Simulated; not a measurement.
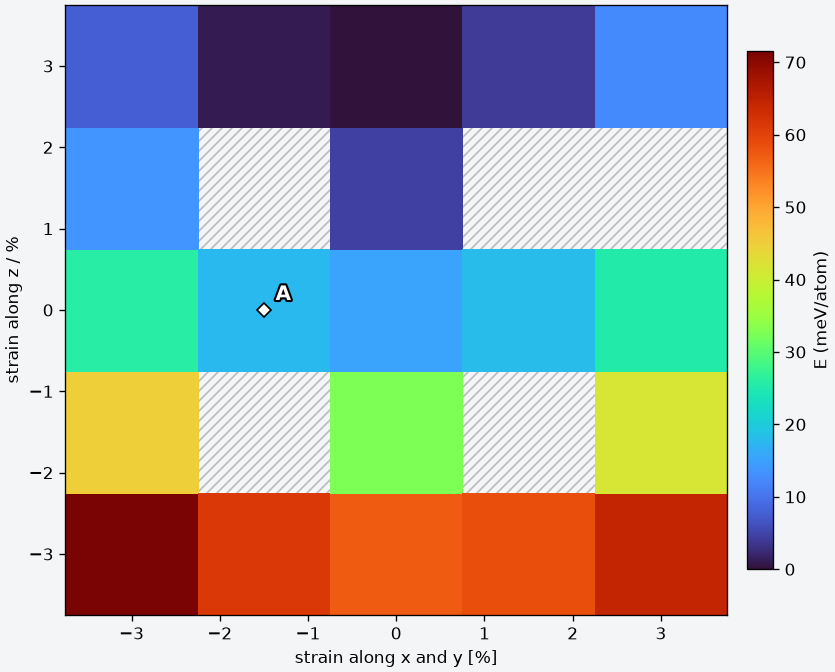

MgH2O2 (P-3m1, No. 164; 5 atoms in the cell). The cell is strained homogeneously, by one strain along x and y and another along z, with fractional coordinates fixed (x along [1 0 0], z along [0 0 1] of the conventional cell). Coordinates scanned: (1) strain along x and y; (2) strain along z. The grid has 5 × 5 points. At 5 points there is no value. Energies are in meV/atom, from the lowest grid point. The reference cell is the one listed in the database, not relaxed at this level. These are results of an electronic-structure code, DFT PBE+D3(BJ), scalar-relativistic, plane waves, PAW, not measurements. Settings: cutoff 420 eV, k-mesh 9×9×6 in the order of the run's cell vectors, gaussian smearing 0.05 eV, no spin polarisation.

Drawn: one coloured cell a grid point, hatched blanks where no value was computed, the point A.

Q: Which way does the force act at A, and how strong is it?

A: A, at strain along x and y = −1.5 %, strain along z = 0.0 %, is not a stationary point. The computed force is 3.5 meV/atom for each 1 % towards larger values of strain along x and y and 9.8 meV/atom for each 1 % towards larger values of strain along z.
